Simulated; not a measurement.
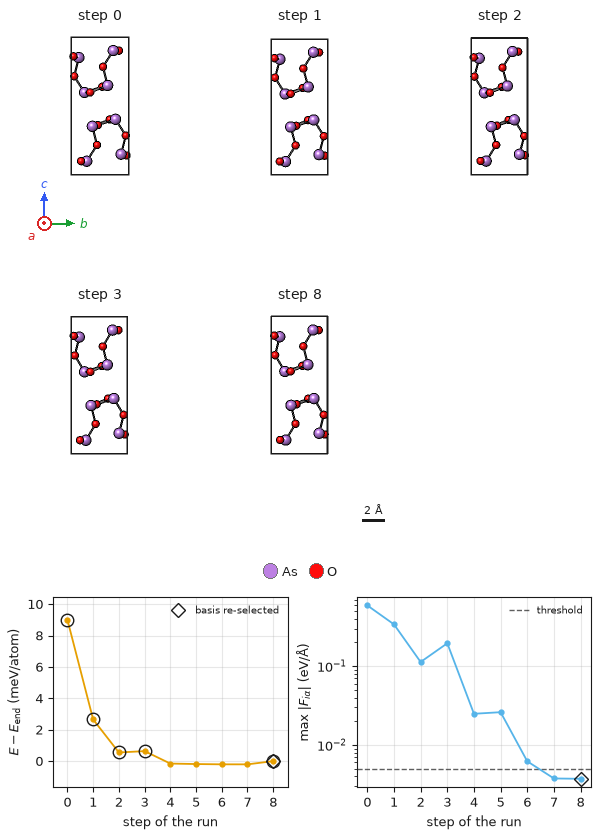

Frames of a relaxation of crystalline As2O3 (built on the database structure type), marked on the history of the run. The picture is a ball-and-stick view of the reduced cell, seen along the a axis. Lengths and directions refer to the drawn axes.

Method: DFT, r2SCAN+rVV10, plane waves, PAW. Settings: plane-wave cutoff 500 eV; k-point mesh 6 × 2 × 4; occupations fermi dirac; smearing width 0.02 eV; no spin polarisation; cell and atoms relaxed; force threshold 0.005 eV/Å.

> What happens along the run?

Over 7 accepted moves (8 points after the start) the energy falls by 9.0 meV per atom. The largest force component goes from 0.59 to 0.0037 eV/Å. Pressure: −4.12 GPa at the start and 0.00 GPa at the end. At 1 point the geometry stayed and the basis and grid were re-selected for the new cell (energy shift of 0.2 meV per atom at most each time). The largest moves relative to the cell, 0.092 Å, are those of As atoms. Largest moves by element: As 0.092 Å, O 0.091 Å. The drawn cell changes as follows: a 4.543 → 4.525 Å (−0.4 %), b 5.409 → 5.285 Å (−2.3 %), c 12.872 → 12.845 Å (−0.2 %), γ 94.9° → 94.6°; the volume changes by −2.8 %. Among the contacts that change: As–O 1.841 → 1.814 Å, As–O 1.817 → 1.792 Å, As–O 1.802 → 1.778 Å. The space group stays P2_1/c (No. 14). Energy changes below include the shifts from bases selected anew. From step 0 to 1: As atoms move most (0.12 Å), volume −4.1 %, energy −6.3 meV per atom. From step 1 to 2: As and O atoms move most (0.08 Å), volume +0.1 %, energy −2.1 meV per atom. From step 2 to 3: O atoms move most (0.06 Å), volume +1.4 %, energy +0.1 meV per atom. From step 3 to 8: O atoms move most (0.04 Å), volume −0.2 %, energy −0.6 meV per atom.

```tsv
step	E − E(0), meV/atom	largest force component, eV/Å	pressure, GPa	volume, Å³/atom	note
0	0.00	0.5893	-4.12	15.759	
1	-6.35	0.3388	-1.60	15.108	
2	-8.45	0.1129	0.14	15.125	
3	-8.36	0.1951	0.07	15.337	
4	-9.15	0.0249	-0.04	15.326	
5	-9.18	0.0261	0.00	15.300	
6	-9.20	0.0062	0.00	15.311	
7	-9.20	0.0038	-0.01	15.313	
8	-9.00	0.0037	0.00	15.313	same geometry, new basis
```

Time and hardware: the r2SCAN+rVV10 relaxation behind this (20 atoms in its input) took 39 s of wall time on one NVIDIA H100 GPU, with 2 threads of AMD EPYC 7R13 (Zen 3). The host was shared with other jobs. The program was a development build.
